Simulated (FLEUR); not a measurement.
## A series of single points on ScAl

System: ScAl (Pm-3m, 2 atoms in the cell).
Method: Kohn-Sham DFT of a periodic cell, PBE, all-electron, no spin polarisation (FLEUR MaX-R8.1 (later development tree)).

The 7 runs differ only in the geometry, by an even scaling of the cell at fixed fractional positions. The structure derives from a Materials Project entry.

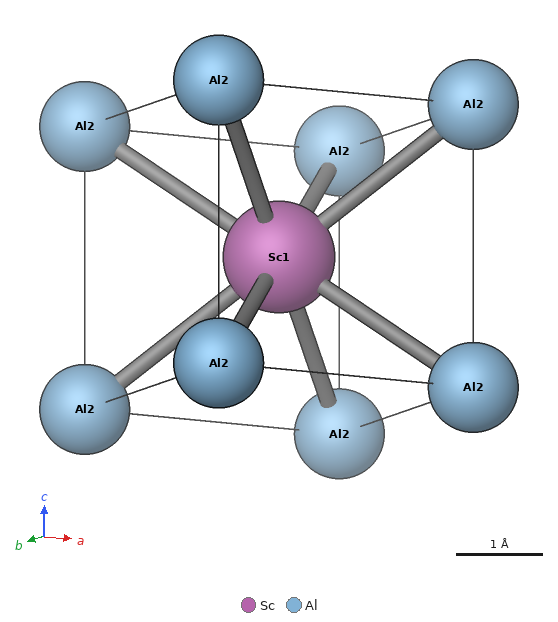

Figure 1. The structure of run 4 (ball-and-stick view of the cell of the calculation, seen at an oblique angle; atoms are numbered from 1 in the order of the input).

### Input of run 4
```
<?xml version="1.0" encoding="UTF-8" standalone="no"?>
<fleurInput fleurInputVersion="0.39">
   <comment>
      ScAl                                                                                                
   </comment>
   <calculationSetup>
      <cutoffs Kmax="4.22" Gmax="13.1" GmaxXC="13.1" numbands="0"/>
      <scfLoop itmax="60" minDistance="0.00001" maxIterBroyd="15" imix="Anderson" alpha="0.05" precondParam="0.0" spinf="2.0" sdNocoIR="T"/>
      <coreElectrons ctail="T" frcor="F" kcrel="0" coretail_lmax="0"/>
      <xcFunctional name="pbe" relativisticCorrections="F"/>
      <magnetism jspins="1"/>
      <soc l_soc="F" theta="0.0" phi="0.0" spav="F"/>
      <expertModes spex="0" secvar="F"/>
      <geometryOptimization l_f="T" forcealpha="1.0" forcemix="BFGS" epsdisp="0.0005" epsforce="0.0002"/>
      <ldaU l_linMix="F" mixParam="0.05" spinf="1.0"/>
   </calculationSetup>
   <cell>
      <bzIntegration valenceElectrons="22.0" mode="hist" fermiSmearingEnergy="0.00183747">
         <kPointListSelection listName="default-1"/>
         <!-- k-points included here -->
         <xi:include xmlns:xi="http://www.w3.org/2001/XInclude" href="kpts.xml"> </xi:include>
      </bzIntegration>
      <!-- symmetry operations included here -->
      <xi:include xmlns:xi="http://www.w3.org/2001/XInclude" href="sym.xml"> </xi:include>
      <bulkLattice scale="1.0">
         <bravaisMatrix>
            <row-1>    6.3690364976277021     0.0000000000000000     0.0000000000000000</row-1>
            <row-2>    0.0000000000000000     6.3690364976277021     0.0000000000000000</row-2>
            <row-3>    0.0000000000000000     0.0000000000000000     6.3690364976277021</row-3>
         </bravaisMatrix>
      </bulkLattice>
   </cell>
   <atomSpecies>
      <species name="Scandium (Sc)" element="Sc" atomicNumber="21">
         <mtSphere radius="2.63" gridPoints="879" logIncrement="0.014"/>
         <atomicCutoffs lmax="11" lnonsphr="8"/>
         <electronConfig flipSpins="F">
            <coreConfig>(1s1/2) (2s1/2) (2p1/2) (2p3/2)</coreConfig>
            <valenceConfig>(3s1/2) (3p1/2) (3p3/2) (4s1/2) (3d3/2) (3d5/2)</valenceConfig>
            <stateOccupation state="(3d3/2)" spinUp="0.200000" spinDown="0.200000"/>
            <stateOccupation state="(3d5/2)" spinUp="0.300000" spinDown="0.300000"/>
         </electronConfig>
         <energyParameters s="4" p="4" d="3" f="4"/>
         <lo type="SCLO" l="0" n="3" eDeriv="0"/>
         <lo type="SCLO" l="1" n="3" eDeriv="0"/>
         <lo type="SCLO" l="1" n="3" eDeriv="1"/>
         <lo type="SCLO" l="2" n="3" eDeriv="2"/>
         <lo type="SCLO" l="3" n="4" eDeriv="2"/>
      </species>
      <species name="Aluminum (Al)" element="Al" atomicNumber="13">
         <mtSphere radius="2.32" gridPoints="791" logIncrement="0.015"/>
         <atomicCutoffs lmax="10" lnonsphr="8"/>
         <electronConfig flipSpins="F">
            <coreConfig>(1s1/2)</coreConfig>
            <valenceConfig>(2s1/2) (2p1/2) (2p3/2) (3s1/2) (3p1/2) (3p3/2)</valenceConfig>
            <stateOccupation state="(3p1/2)" spinUp="0.166667" spinDown="0.166667"/>
            <stateOccupation state="(3p3/2)" spinUp="0.333333" spinDown="0.333333"/>
         </electronConfig>
         <energyParameters s="3" p="3" d="3" f="4"/>
         <lo type="SCLO" l="0" n="2" eDeriv="0"/>
         <lo type="SCLO" l="1" n="2" eDeriv="0"/>
         <lo type="SCLO" l="2" n="3" eDeriv="2"/>
         <lo type="SCLO" l="3" n="4" eDeriv="2"/>
      </species>
   </atomSpecies>
   <atomGroups>
      <atomGroup species="Scandium (Sc)">
         <relPos label="                   1">1.000/2.000 1.000/2.000 1.000/2.000</relPos>
         <force calculate="T" relaxXYZ="TTT"/>
      </atomGroup>
      <atomGroup species="Aluminum (Al)">
         <relPos label="                   2">.0000000000 .0000000000 .0000000000</relPos>
         <force calculate="T" relaxXYZ="TTT"/>
      </atomGroup>
   </atomGroups>
   <output dos="F" band="F" slice="F">
      <checks vchk="F" cdinf="F"/>
      <bandDOS minEnergy="-.5*Htr" maxEnergy="0.5*Htr" sigma="0.015" storeEVData="T"/>
      <vacuumDOS vacdos="F" integ="F" star="F" nstars="0" locx1="0.0" locy1="0.0" locx2="0.0" locy2="0.0" nstm="0" tworkf="0.0"/>
      <unfoldingBand unfoldBand="F" supercellX="1" supercellY="1" supercellZ="1"/>
      <plotting iplot="0" polar="F">
         <plot TwoD="T" vec1="  1.0  0.0  0.0" vec2="  0.0  1.0  0.0" vec3="  0.0  0.0  1.0" zero="  0.0  0.0  0.0" file="plot"/>
      </plotting>
      <chargeDensitySlicing numkpt="0" minEigenval="0.0" maxEigenval="0.0" nnne="0" pallst="F"/>
      <specialOutput eonly="F"/>
      <moessbauerParams electricFieldGradient="T" isomerShift="T" coreHyperfine="T" valenceHyperfine="T"/>
      <magneticCircularDichroism mcd="F" energyLo="-10.0" energyUp="0.0"/>
   </output>
  <!-- We include the file relax.xml here to enable relaxations (see documentation) -->
  <xi:include xmlns:xi="http://www.w3.org/2001/XInclude" href="relax.xml"> <xi:fallback/> </xi:include>
</fleurInput>
```

Command:
```bash
inpgen -f crystal.txt -profile fastHighL; fleur_MPI
```

Run 2 has the same physical settings and fractional positions; its lattice vectors (Å) are:
```
   3.324798    0.000000    0.000000
   0.000000    3.324798    0.000000
   0.000000    0.000000    3.324798
```

### Results, with one run withheld

| run | volume per atom (Å³) | free energy per atom, from the lowest run given (meV) |
| --- | --- | --- |
| 1 | 17.994 | 23.15 |
| 2 | 18.377 | ? |
| 3 | 18.759 | 3.38 |
| 4 | 19.142 | 0.00 |
| 5 | 19.525 | 0.42 |
| 6 | 19.908 | 4.28 |
| 7 | 20.291 | 11.24 |

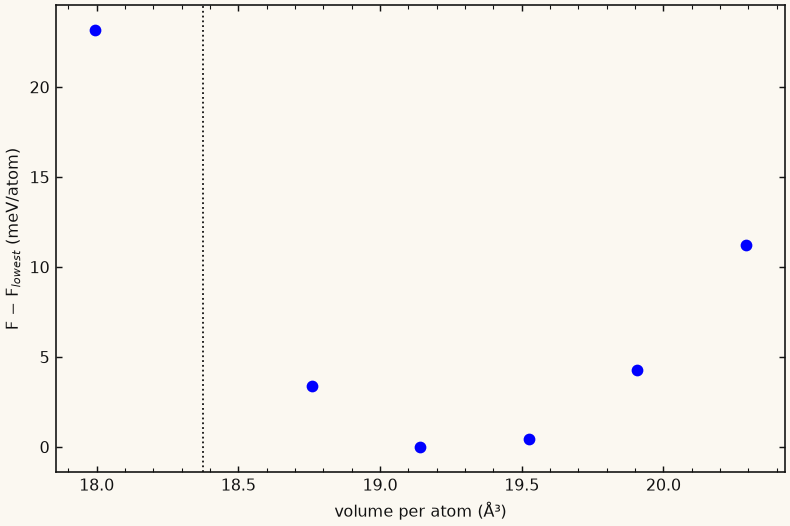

Figure 2. Free energy per atom of the runs given; the dotted line marks run 2.

Estimate the energy of run 2 from the others.

A cubic polynomial in V^(−2/3) (the Birch–Murnaghan form), fitted to the 6 runs given, misses them by under 0.01 meV per atom. With x = V^(−2/3) − 0.13925 Å⁻², it reads F = −0.24289 + 223.27 x + 5.391e+05 x² + 1.2067e+05 x³ (meV per atom). At run 2 it gives 10.93 meV per atom, and the run itself gives 10.95. The fit has its minimum at 19.288 Å³ per atom, where V d²F/dV² gives 76.9 GPa: the bulk modulus at this level, since symmetry fixes the shape and the positions.

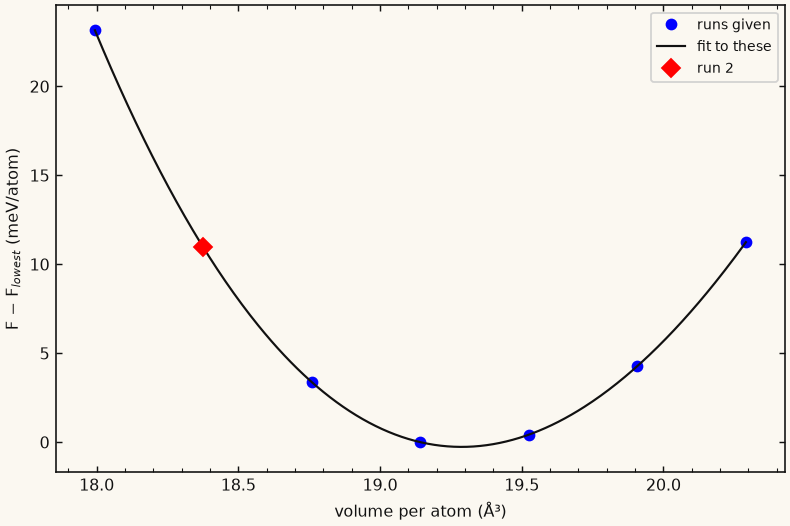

Figure 3. The fit and the withheld run.

### Output (run 2)
```
Welcome to FLEUR        (www.flapw.de)
      MaX-Release 8.1          (www.max-centre.eu)

 ========== k-point set info ==========
 Selected k-point list: default-1
 k-point list type: mesh
 8 x 8 x 8
 Number of k points: 35

 ------------Calculation Setup---------------------------
 Number of MPI-tasks      :            1
 Number of PE/node        :            1
 Number of OMP-threads    :            1
 Most efficient MPI parallelization for:
           1           5           7          35
 Additional eigenvalue parallelization possible
 Number of basis functions:          393
 Approximate size of matrices (H+S) per k-point:         0.002 GB
 --------------------------------------------------------

 Iteration:     1   Distance:       3.55050581 me/bohr^3

 Iteration:     2   Distance:       3.31697760 me/bohr^3

 Iteration:     3   Distance:       1.57764462 me/bohr^3

 Iteration:     4   Distance:       0.73142498 me/bohr^3

 Iteration:     5   Distance:       0.38271549 me/bohr^3

 Iteration:     6   Distance:       0.06735961 me/bohr^3

 Iteration:     7   Distance:       0.06556739 me/bohr^3

 Iteration:     8   Distance:       0.00675168 me/bohr^3

 Iteration:     9   Distance:       0.00428317 me/bohr^3

 Iteration:    10   Distance:       0.00285133 me/bohr^3

 Iteration:    11   Distance:       0.00039617 me/bohr^3

 Iteration:    12   Distance:       0.00026864 me/bohr^3

 Iteration:    13   Distance:       0.00001786 me/bohr^3

 Iteration:    14   Distance:       0.00000823 me/bohr^3

 ********************************************************************
 Run finished successfully
 Stop message:
   all done
 ********************************************************************
```

Wall time of the runs with 2 atoms in the input: PBE equation of state (6 runs), 28 to 37 s each; PBE single point, 56 s. They ran on one thread of Arm Neoverse V1. The times give a sense of scale, and aren't a controlled comparison. The hosts were shared, so the times are rough.
